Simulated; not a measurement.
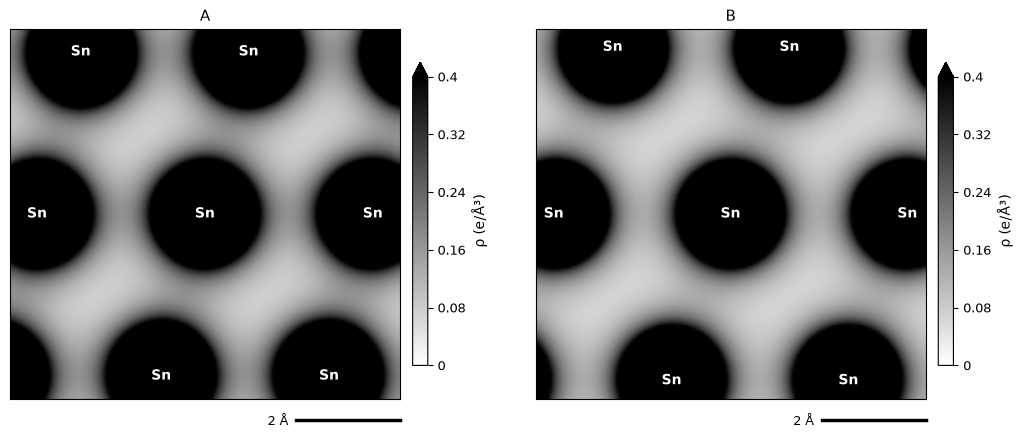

Sn. The valence pseudo-density of two cells that differ in size and shape, on the (11̄0) plane of each (indices in the axes of the calculation cell), at one length scale and on one colour scale: B has 30.6 Å³ an atom and A 26.1.

A structure from a database of computed crystals, not necessarily the ambient phase.

These are results of an electronic-structure code, DFT PBEsol+D3(BJ), scalar-relativistic, plane waves, PAW, not measurements.

The density is the valence pseudo-density of a PAW calculation; it isn't the true density close to the nuclei.

The larger cell:

```yaml
crystal:
  lattice:
    - [-1.97044, 1.97044, 1.97044]
    - [1.97044, -1.97044, 1.97044]
    - [1.97044, 1.97044, -1.97044]
  atoms:
    - { symbol: Sn, position: [0.00000, 0.00000, 0.00000] }
```

The smaller cell: a = 3.240 Å, b = 3.240 Å, c = 3.240 Å, α = 111.70°, β = 111.70°, γ = 105.09°.

What does the compression do to the bonding and the properties?

Answer. From the larger cell to the smaller, the shortest Sn–Sn contact goes from 3.41 to 3.24 Å, and the density at its midpoint from 0.13 to 0.17 e/Å³; the pressure goes from −8 to −2.4 GPa.

Of two timed runs behind this (PBEsol+D3(BJ) single point), the shorter needed 11 s of wall time and the longer 21 s, on one thread of Intel Xeon at 2.5 GHz (Skylake/Cascade Lake). Launch command: `dft run input.yaml --threads 1 --pin off --max-ram 2560MiB --backend cpu --events-out ev --progress --plain --runs-dir out`. The hosts were shared, and the program was a development build.
